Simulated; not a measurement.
**Band-structure calculation, with input and output: CuCl (part 2 of 2)**

The same run, continued: CuCl (P6₃mc, 4 atoms in the cell); DFT, HSE06, plane waves, PAW, no spin polarisation; cutoff 420 eV, 6×6×4 k-mesh, fixed occupations. The structure derives from an entry of the Crystallography Open Database. The geometry comes from this level: r2SCAN.

Geometry of the input (Å; fractional positions):
```
3.7637  0.0000  0.0000
-1.8818  3.2594  0.0000
0.0000  0.0000  6.2672
Cu 0.3333  0.6667  0.0090
Cu 0.6667  0.3333  0.5090
Cl 0.3333  0.6667  0.3760
Cl 0.6667  0.3333  0.8760
```

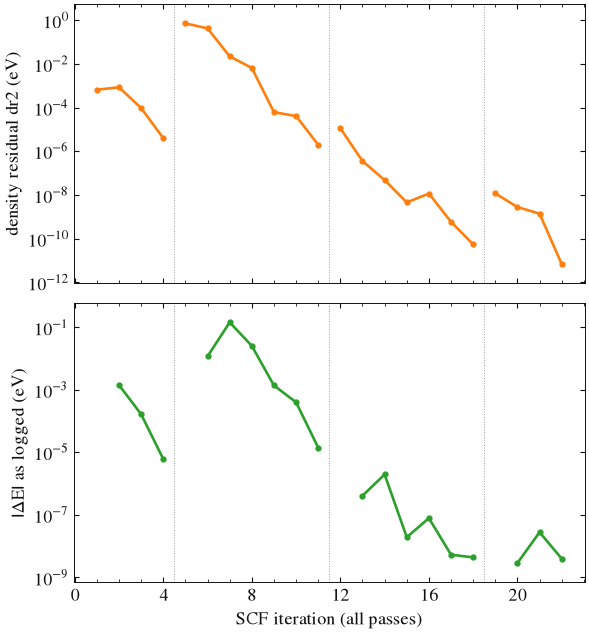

Figure 1. Convergence of the self-consistent field: density residual dr2 and size of the energy change against the SCF iteration. The run starts with a semilocal functional; after that each stretch between dotted lines is one SCF of the hybrid functional between two exact rebuilds of the exchange operator by the outer loop. Early passes are stopped at a loose threshold. The passes take 4, 7, 7 and 4 iterations.

```
hybrid outer 3: dexx = +2.173e-9 eV, tail = 2.44e-10 eV, Δε = 2.49e-4 eV (about 1.06e-5 eV left of the loop's levels), ΔF = 9.73e-5 eV/Å (tail 3.87e-5)
NSCF: frozen V_eff on 6 k-points
hybrid SCF converged: 3 outer / 18 inner (+4 warm-up), last move |dexx| = 2.17e-9 eV, tail = 2.44e-10 eV
Stability not checked: this state was not tested for a lower state beside it, because the functional holds exact exchange (a hybrid, or Hartree-Fock), whose exchange loop this test does not read (fock_operator; see scf.lower_state_search)
Free energy (F): -15411.044820 eV
Frozen-core exchange: fock
Harris-Foulkes:  -15411.044820 eV  (|F-HF|=2.91e-11)
Internal energy: -15411.044820 eV  (E = F + TS)
E sigma→0 (E₀):  -15411.044820 eV
Fermi energy:    6.496284 eV
--- Per-component energies (eV) ---
  E_band       = -1153.784074
  E_kinetic    = 926.540141
  E_local      = -11702.518393  (includes V_loc(G=0)·N_el)
  E_nonlocal   = 893.176726
  E_hartree    = 5174.642013
  E_xc         = -311.168750
  E_vxc        = -372.475200  (∫ρ·V_xc dr)
  E_exx        = -250.193076  (= α·E_x^exact, valence–valence)
  E_paw        = -4518.953974  (= ΣΔE_a)
  E_vpaw       = -747.405707  (= ΣTr[D̂ρ^β])
  E_aug_tail   = 0.000731  (compensation charges beyond the density's cutoff)
  E_ewald      = -5621.897407
  E_core_change = -0.672832  (= ΣΔE_core)
  E_smearing   = -0.000000  (= −TS)
  E_closure    = 0.000001  (closes the sum)
  Σ components = -15411.044820   (vs F -15411.044820, Δ=0.00e0)
--- Forces (eV/Å), atoms counted from 1 ---
  atom   1  Cu     0.00000000    -0.00000000    -0.02075433
  atom   2  Cu     0.00000000     0.00000000    -0.02075433
  atom   3  Cl    -0.00000000     0.00000000     0.02075566
  atom   4  Cl     0.00000000     0.00000000     0.02075566
  max |Σ_I F_I| component: 2.67e-6 eV/Å
--- Stress (GPa, compression-positive) ---
        2.610238       0.000000      -0.000000
        0.000000       2.610238       0.000000
       -0.000000       0.000000       2.658240
  P = ⅓ Tr σ = 2.6262 GPa (26.262 kbar)
--- Band table (eV; the first three rows and the last of 21) ---
  k-point 0: bands = ["-109.4480", "-109.4480", "-65.3317", "-65.3316", "-65.3279", "-65.3279", "-65.3279", "-65.3279", "-11.6118", "-11.1067", "-0.2360", "1.3123", "1.4720", "1.4720", "1.5598", "1.5598", "4.4592", "4.4592", "4.6486", "4.6486", "4.6551", "5.7602", "5.7602", "6.4589", "6.4963", "6.4963", "8.9494", "11.3486", "15.1012", "15.2255", "15.2255"]
  k-point 1: bands = ["-109.4480", "-109.4479", "-65.3317", "-65.3316", "-65.3279", "-65.3279", "-65.3279", "-65.3279", "-11.5424", "-11.1857", "-0.0336", "1.0536", "1.4809", "1.4809", "1.5427", "1.5427", "4.4948", "4.4948", "4.6317", "4.6317", "4.8627", "5.8566", "5.8566", "6.0602", "6.3795", "6.3795", "9.6263", "11.2698", "14.6772", "14.8631", "15.2691"]
  k-point 2: bands = ["-109.4480", "-109.4480", "-65.3316", "-65.3316", "-65.3279", "-65.3279", "-65.3279", "-65.3279", "-11.3688", "-11.3688", "0.4827", "0.4827", "1.5076", "1.5076", "1.5076", "1.5076", "4.5720", "4.5720", "4.5720", "4.5720", "5.3981", "5.3981", "6.1085", "6.1085", "6.1085", "6.1085", "10.7398", "10.7398", "14.3192", "14.3192", "15.5237"]
  k-point 20: bands = ["-109.4480", "-109.4480", "-65.3317", "-65.3317", "-65.3281", "-65.3281", "-65.3277", "-65.3277", "-10.9563", "-10.9563", "0.1785", "0.1785", "0.7643", "0.7643", "1.5960", "1.5960", "4.4183", "4.4183", "4.6728", "4.6728", "4.8861", "4.8861", "5.0657", "5.0657", "5.4689", "5.4689", "12.9168", "12.9168", "13.8148", "13.8148", "14.8382"]
```

**File bands.tsv**
```
# k_distance	band_0	band_1	band_2	band_3	band_4	band_5	band_6	band_7	band_8	band_9	band_10	band_11	band_12	band_13	band_14	band_15	band_16	band_17	band_18	band_19	band_20	band_21	band_22	band_23	band_24	band_25	band_26	band_27	band_28	band_29	band_30
# fermi_ev = 6.496284
# lock_threshold_ev = 1e-6
# [0, 0, 0] at k_distance = 0.000000
# [0.5, 0, 0] at k_distance = 0.963844
# [0.3333333333, 0.3333333333, 0] at k_distance = 1.520319
# [0, 0, 0.5] at k_distance = 2.740949
# [0.5, 0, 0.5] at k_distance = 3.704793
# [0.3333333333, 0.3333333333, 0.5] at k_distance = 4.261268
# levels_relative_to = fermi_ev
# free_energy_ev = -15411.044820
# largest_residual_norms_ev = 4.551e-5 4.643e-5 1.402e-4 1.475e-4 1.377e-4 1.376e-4 1.325e-4 1.637e-4 1.360e-4 1.916e-4 5.424e-4 3.974e-4 4.385e-4 6.142e-4 6.611e-4 7.971e-4 6.976e-4 2.299e-3 8.834e-4 7.023e-4 6.499e-4 1.258e-3 4.776e-4 7.276e-4 7.854e-4 1.002e-3 1.219e-3 1.405e-3 6.779e-4 1.564e-3 2.038e-3
0.000000	-115.944318	-115.944253	-71.827996	-71.827883	-71.824165	-71.824165	-71.824152	-71.824152	-18.108035	-17.602966	-6.732310	-5.184005	-5.024275	-5.024275	-4.936451	-4.936451	-2.037041	-2.037041	-1.847708	-1.847708	-1.841145	-0.736123	-0.736123	-0.037411	0.000000	0.000000	2.453155	4.852301	8.604954	8.729212	8.729212
0.963844	-115.944313	-115.944295	-71.827989	-71.827955	-71.824203	-71.824182	-71.824150	-71.824134	-17.583071	-17.419466	-6.495637	-6.217087	-5.628975	-5.197537	-5.009392	-4.977220	-2.134961	-1.984364	-1.845789	-1.758671	-1.748608	-1.727189	-1.506125	-1.491899	-0.809448	-0.620126	5.430298	5.879519	6.364829	7.994360	8.949871
1.520319	-115.944292	-115.944292	-71.827977	-71.827977	-71.824342	-71.824342	-71.823988	-71.823937	-17.455954	-17.455954	-5.863010	-5.847070	-5.847070	-5.602184	-5.366777	-5.366777	-2.168451	-2.100642	-2.100642	-2.000834	-1.683071	-1.457998	-1.457998	-1.130799	-1.130799	-1.070317	5.909440	7.052360	7.052360	8.374775	9.051980
2.740949	-115.944244	-115.944244	-71.827932	-71.827932	-71.824135	-71.824135	-71.824135	-71.824135	-17.865079	-17.865079	-6.013607	-6.013607	-4.988669	-4.988669	-4.988669	-4.988669	-1.924277	-1.924277	-1.924277	-1.924277	-1.098183	-1.098183	-0.387813	-0.387813	-0.387813	-0.387813	4.243564	4.243564	7.822909	7.822909	9.027376
3.704793	-115.944273	-115.944273	-71.827949	-71.827949	-71.824187	-71.824187	-71.824149	-71.824149	-17.499159	-17.499159	-6.650420	-6.650420	-5.137841	-5.137841	-4.997091	-4.997091	-1.860050	-1.860050	-1.819728	-1.819728	-1.782082	-1.782082	-1.105088	-1.105088	-1.058752	-1.058752	5.115061	5.115061	7.356784	7.356784	9.536230
4.261268	-115.944257	-115.944257	-71.827948	-71.827948	-71.824350	-71.824350	-71.823962	-71.823962	-17.452537	-17.452537	-6.317786	-6.317786	-5.732032	-5.732032	-4.900256	-4.900256	-2.077972	-2.077972	-1.823445	-1.823445	-1.610220	-1.610220	-1.430593	-1.430593	-1.027359	-1.027359	6.420473	6.420473	7.318541	7.318541	8.341876
```

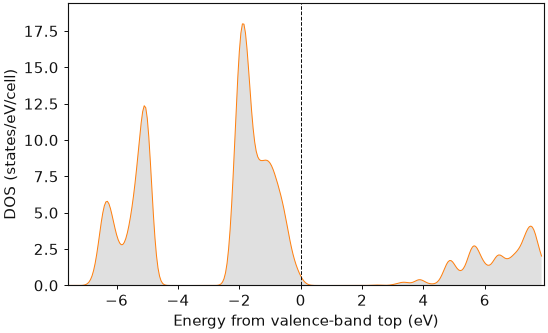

Figure 2. Density of states (the curve is built from the levels of the k mesh with Gaussians 0.4 eV wide, which also blur the band edges), with energies from the valence-band top. There is a gap of 2.45 eV on the k-point mesh. Small ripples come from the finite k-point mesh.

**Summary**

| quantity | value |
| --- | --- |
| outcome | converged |
| space group (tolerance 0.01 Å) | P6₃mc (186) |
| electrons treated | 52 |
| free energy | −15411.0448 eV |
| Fermi energy | 6.496 eV |
| gap on the k-point mesh | 2.45 eV |
| pressure | 2.63 GPa |
| largest force (length of the vector) | 0.021 eV/Å |
| wall time | 4.3 min (CPU time 8.3 min) |
| peak memory | 1.9 GiB |

Warnings of the run: the exchange loop's threshold is looser than advised for the stress; the SCF threshold is looser than advised for the printed stress.
